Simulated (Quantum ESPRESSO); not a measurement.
## K$_{2}$S: 7 runs along one coordinate

System: K$_{2}$S (Fm-3m, 3 atoms in the cell).
Method: Kohn-Sham DFT of a periodic cell, r2SCAN, SG15 PBE 1.2, no spin polarisation (Quantum ESPRESSO 7.5).

The 7 runs differ only in the geometry, by an even scaling of the cell at fixed fractional positions. The structure derives from a Materials Project entry.

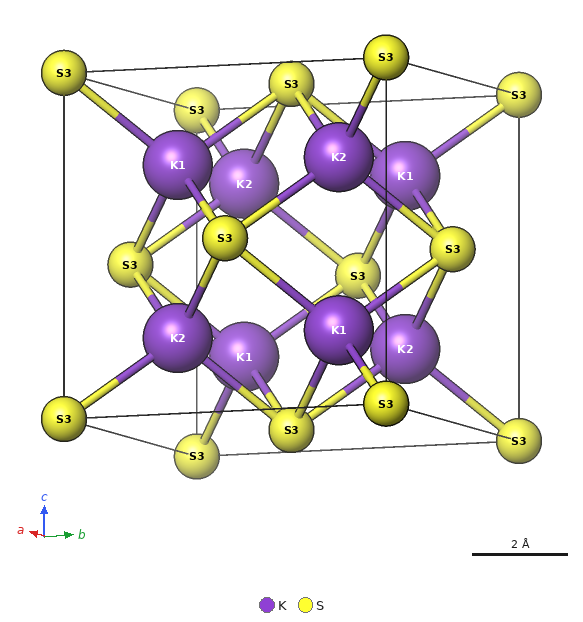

Figure 1. The structure of run 4 (ball-and-stick view of the cell 4 times as large as that of the calculation, set on its symmetry axes, seen at an oblique angle; atoms are numbered from 1 in the order of the input).

## Input of run 4
```
&CONTROL
  calculation = 'scf'
  prefix = 'pwscf'
  outdir = './tmp'
  pseudo_dir = './pseudo'
  tprnfor = .true.
  tstress = .true.
  disk_io = 'nowf'
/
&SYSTEM
  ibrav = 0
  nat = 3
  ntyp = 2
  ecutwfc = 70
  nbnd = 19
  input_dft = 'r2scan'
  occupations = 'smearing'
  smearing = 'fd'
  degauss = 0.00367493
  nosym = .true.
  nr1 = 60
  nr2 = 60
  nr3 = 60
/
&ELECTRONS
  conv_thr = 1d-08
  electron_maxstep = 120
  mixing_beta = 0.5
/
ATOMIC_SPECIES
K     39.0983 K_ONCV_PBE-1.2.upf
S     32.0600 S_ONCV_PBE-1.2.upf
CELL_PARAMETERS angstrom
   0.0000000000    3.7069394613    3.7069394613
   3.7069394613    0.0000000000    3.7069394613
   3.7069394613    3.7069394613    0.0000000000
ATOMIC_POSITIONS crystal
K      0.2500000000    0.2500000000    0.2500000000
K      0.7500000000    0.7500000000    0.7500000000
S      0.0000000000    0.0000000000    0.0000000000
K_POINTS automatic
4 4 4 0 0 0
```

Command:
```bash
OMP_NUM_THREADS=1 mpirun -n 2 pw.x -nk 2 -in pw.in > pw.out
```

Lattice vectors (Å) and fractional positions of run 4:
```
   0.000000    3.706939    3.706939
   3.706939    0.000000    3.706939
   3.706939    3.706939    0.000000
K   0.250000  0.250000  0.250000
K   0.750000  0.750000  0.750000
S   0.000000  0.000000  0.000000
```

Run 3 differs from it as follows:
```diff
-   0.0000000000    3.7069394613    3.7069394613
-   3.7069394613    0.0000000000    3.7069394613
-   3.7069394613    3.7069394613    0.0000000000
+   0.0000000000    3.6820599233    3.6820599233
+   3.6820599233    0.0000000000    3.6820599233
+   3.6820599233    3.6820599233    0.0000000000
```

## Results, with one run withheld

| run | volume per atom (Å³) | free energy per atom, from the lowest run given (meV) | pressure (GPa) | gap on the mesh (eV) |
| --- | --- | --- | --- | --- |
| 1 | 31.921 | 7.21 | 1.30 | 2.85 |
| 2 | 32.601 | 2.79 | 0.78 | 2.79 |
| 3 | 33.280 | ? | ? | ? |
| 4 | 33.959 | 0.00 | −0.10 | 2.69 |
| 5 | 34.638 | 1.22 | −0.48 | 2.65 |
| 6 | 35.317 | 3.94 | −0.82 | 2.60 |
| 7 | 35.997 | 8.02 | −1.12 | 2.55 |

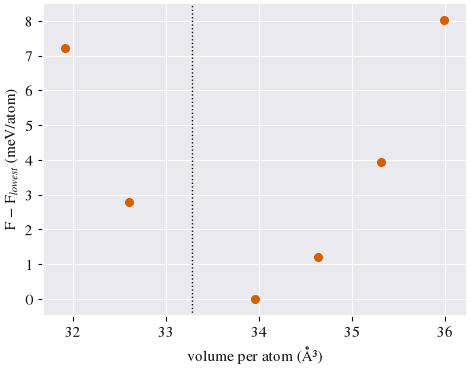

Figure 2. Free energy per atom of the runs given; the dotted line marks run 3.

Fit the runs given and predict run 3.

A cubic polynomial in V^(−2/3) (the Birch–Murnaghan form), fitted to the 6 runs given, misses them by under 0.01 meV per atom. With x = V^(−2/3) − 0.09524 Å⁻², it reads F = 0.04725 − 446.54 x + 5.2216e+05 x² + 1.0845e+06 x³ (meV per atom). At run 3 it gives 0.46 meV per atom, and the run itself gives 0.46. The slope of the fit gives a pressure −dF/dV of 0.32 GPa there, and the run prints 0.31 GPa. The fit has its minimum at 33.795 Å³ per atom, where V d²F/dV² gives 20.2 GPa: the bulk modulus at this level, since symmetry fixes the shape and the positions. The gap on the mesh goes, without turning, from 2.85 eV in run 1 to 2.55 eV in run 7; run 3 has 2.74 eV. These are gaps of this functional on this mesh, which can miss the band edges; they aren't the measured gap.

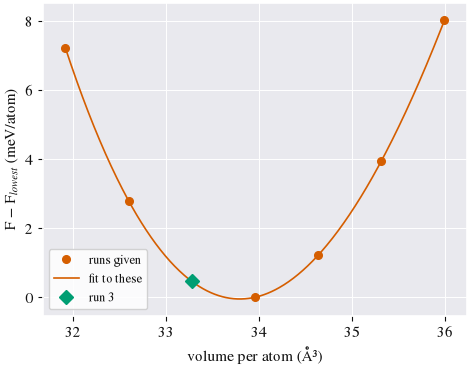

Figure 3. The fit and the withheld run.

## Some lines of the output (run 3)
```
[...]
     number of k points=    36  Fermi-Dirac smearing, width (Ry)=  0.0037
     total energy              =    -134.38063383 Ry
     total energy              =    -134.48848104 Ry
     total energy              =    -134.49990909 Ry
     total energy              =    -134.50293934 Ry
     total energy              =    -134.50345859 Ry
     total energy              =    -134.50346019 Ry
     total energy              =    -134.50346123 Ry
     total energy              =    -134.50346130 Ry
     the Fermi energy is     3.8956 ev
!    total energy              =    -134.50346131 Ry
     The total energy is F=E-TS. E is the sum of the following terms:
     Computing stress (Cartesian axis) and pressure
          total   stress  (Ry/bohr**3)                   (kbar)     P=        3.13
```

Notes: Further notes kept with the run: potentials made for another functional. Notes on the run: SCF correction compared to forces is large. Points of doubt noted for this run: potentials made for another functional.

Time and hardware: 7 timed runs behind this (r2SCAN single point; inputs of 3 atoms) took 2.5 to 3.5 min of wall time each (median 2.9 min), on 2 MPI ranks of AMD EPYC 7R43 (Zen 3). The hosts were shared, so the times are rough.
